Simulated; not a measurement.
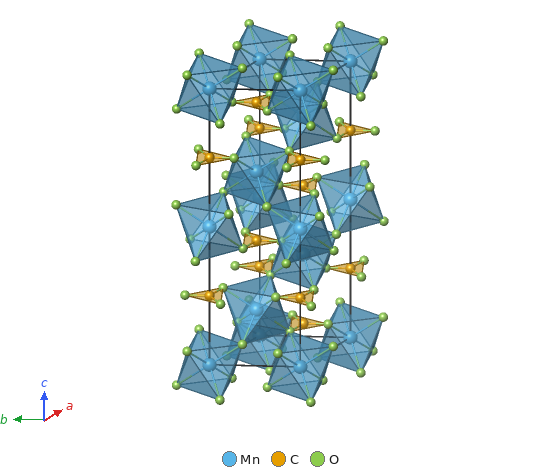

Polyhedra are drawn about C and Mn (bonds: C–O below 1.5 Å and Mn–O below 2.5 Å); other atoms are plain spheres.

System MnCO₃ (space group R-3c, No. 167); source of the atomic positions: coordinates from a relaxation with DFT, PAW plane waves, pbe.

Sharing among the drawn polyhedra:

```
site       polyhedron  corner-sharing neighbours  edge-sharing  face-sharing  bond (Å)
   C     CO3 triangle                          6             0             0      1.30
  Mn  MnO6 octahedron                         12             0             0      2.21
```

They form a three-dimensional framework of corner-sharing octahedra and triangles.

The run behind this (10 atoms in its input) took 7.3 min (wall time) on 2 threads of Intel Xeon Platinum 8375C (Ice Lake), with a peak memory of 0.87 GiB. The host was shared, and the program was a development build.
